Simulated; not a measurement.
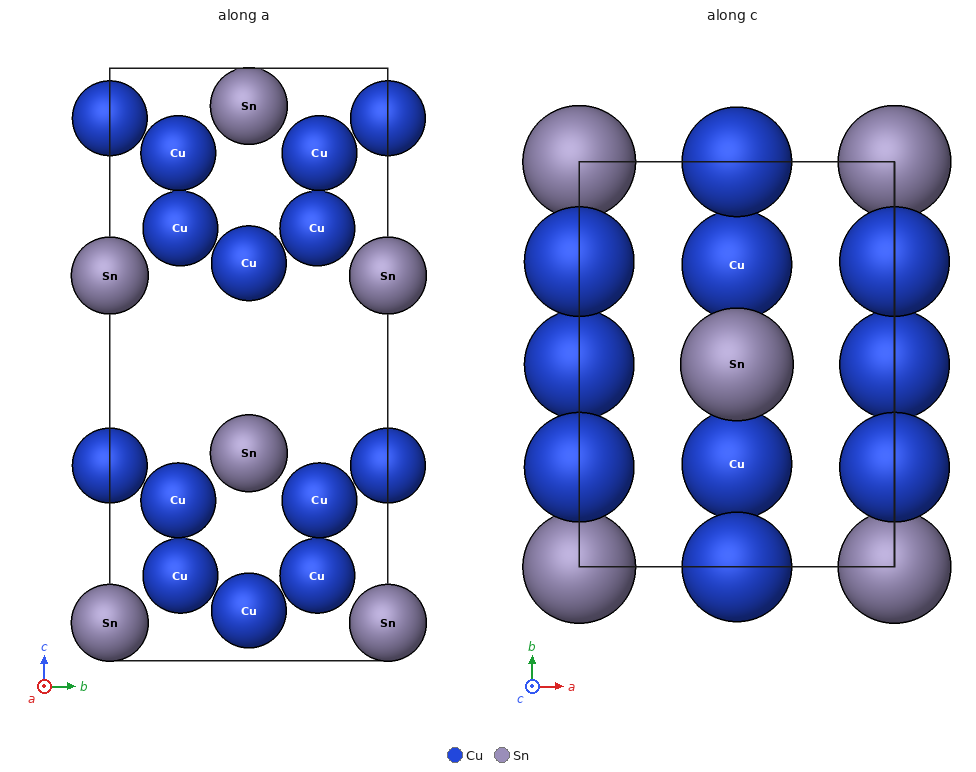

We look at a spheres-only model of the crystal along the a axis and along the c axis. One conventional unit cell is framed, with atoms on its boundary repeated.

Cu$_{3}$Sn, space group Pmmn (No. 59), a = 4.24 Å, b = 5.44 Å, c = 11.60 Å, α = 90.00°, β = 90.00°, γ = 90.00°.

Setup: unnamed code, DFT PBEsol, scalar-relativistic, plane waves, PAW; an energy cutoff of 420 eV, k-points about 0.16 Å⁻¹ apart, Gaussian smearing of 0.15 eV, no spin polarisation.

What is the electronic character?

Answer. No gap: in this calculation bands cross the Fermi level.

What is the computed pressure?

Answer. The computed pressure is -3.4 GPa (stretched: it would shrink). The stress isn't hydrostatic: its largest component is 4.9 GPa in size.

Provenance: a structure as deposited in the Crystallography Open Database. The crystal was then opened or pressed together across a cut. It was run through an electronic-structure code as a DFT input.

Timing: the PBEsol single point behind this (16 atoms in its input) needed 2 min (wall time) on 2 threads of Arm Neoverse V1, with a peak memory of 2 GiB. The host was shared, and the program was a development build.
